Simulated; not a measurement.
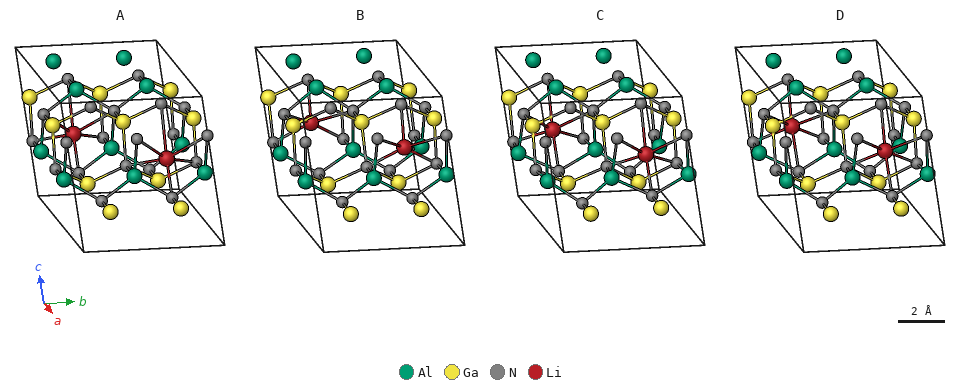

4 geometries from one relaxation of a defect cell of composition LiAl₄Ga₄N₈, in shuffled order. A ball-and-stick model of the larger cell on standard axes (2 times the calculation's cell) (origin shifted), seen slightly off an axis.

Case: Li interstitial, charge +0, atoms relaxed.

The calculation used an electronic-structure code, DFT PBE, scalar-relativistic, plane waves, PAW. (plane-wave cutoff 420 eV; k-point mesh 2 × 2 × 2; occupations gaussian; smearing width 0.02 eV; mesh shifted by (0.5, 0.5, 0.5); collinear spin; atoms relaxed in a fixed cell; force threshold 0.02 eV/Å; at most 60 steps)

Q: Order the frames from highest to lowest energy.

A: A, C, D, B. They are steps 0, 2, 3, 7, at +2.312 eV per cell of the calculation, +0.422 eV per cell of the calculation, +0.148 eV per cell of the calculation relative to the last. The largest move is that of the Li atom, 0.63 Å roughly along [−1 0 3]. By element the largest moves are Li 0.63 Å, Al 0.14 Å, N 0.12 Å, Ga 0.11 Å. The cell stays as it was. Near-neighbour distances that change, for instance: Li–N 1.945 → 2.615 Å, Li–N 2.511 → 1.914 Å, Al–Li 1.814 → 2.327 Å, Ga–Li 2.776 → 2.353 Å. Near contacts open, among them: Li–N (1.95 → 2.61 Å). Bond angles that change, for instance: Ga–N–Li 87.4° → 72.7°, Ga–N–Li 161.7° → 176.1°, Ga–N–Li 122.3° → 133.1°. The energy falls by 2.312 eV per cell of the calculation in 7 geometry steps. Largest force component: 5.6 eV/Å at the start, 0.0035 eV/Å at the end. The program noted that the starting moments weren't kept. Cost: 28 s on 4 threads of AMD EPYC 9B14 (Zen 4), on a shared host, peak memory 0.68 GiB.

Limits of the set-up: the k-point mesh may be coarse for a cell with partly filled bands; the periodic images lie only 6.0 Å apart, so the values are limited by the cell's size.
